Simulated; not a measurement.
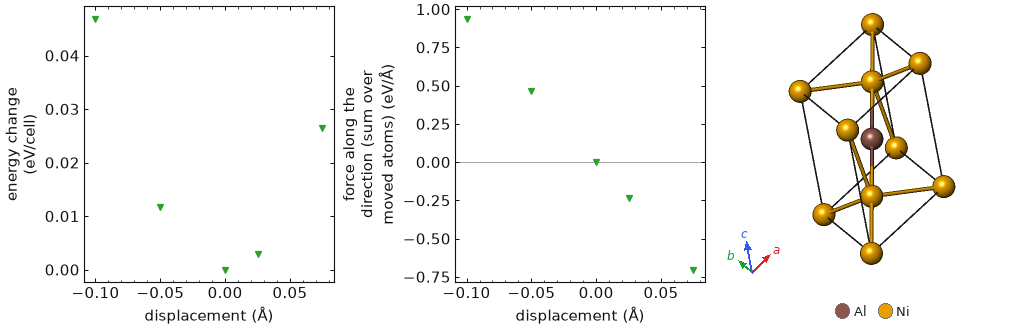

**Figure.** Energy change and force along the direction (sum over moved atoms) against displacement for AlNi₃, space group Fm-3m (No. 225). The cell is drawn beside the plot.

The energy rises on both sides of the starting structure, which is therefore the lowest of these points. The energy change is 0.0469 eV/cell at displacement −0.100 Å and 0.0264 eV/cell at 0.075 Å; the lowest computed point is at displacement 0.000 Å (0.0000 eV/cell), and no other minimum shows among the points. The force along the direction (sum over moved atoms) falls from 0.94 eV/Å at displacement −0.100 Å to −0.70 eV/Å at 0.075 Å, and changes sign near 0.000 Å.

How it was computed, with an electronic-structure code: all atoms of one element of a crystal moved along a line, all else fixed, by plane-wave density functional theory with PAW datasets, free energies less that of the undisturbed cell; scalar-relativistic. Level: r2SCAN, no spin polarisation.

- wave cutoff: 500 eV
- k mesh: 14×14×14
- occupations: Gaussian
- smearing width: 0.15 eV
- k shift: (0, 0, 0) (mesh steps)
- start: relaxed
- moved element: Al
- direction: (1, 0, 0) (Cartesian unit vector)

The given structure:
```
CELL_PARAMETERS angstrom
0.00000 2.80189 2.80189
2.80189 0.00000 2.80189
2.80189 2.80189 0.00000
ATOMIC_POSITIONS crystal
Al 0.50000 0.50000 0.50000
Ni 0.25000 0.25000 0.25000
Ni 0.00000 0.00000 0.00000
Ni 0.75000 0.75000 0.75000
```

Caveats: no spin polarisation, a magnetic state may lie lower.

Timing: 5 of the runs behind this (r2SCAN single point; inputs of 4 atoms) took 17 to 91 s of wall time each (median 72 s), on one thread of Arm Neoverse V2. Launch command: `dft run input.yaml --threads 1 --pin off --max-ram 2560MiB --backend cpu --events-out ev --progress --plain --runs-dir out`. The hosts were shared, so the times are rough. The program was a development build.
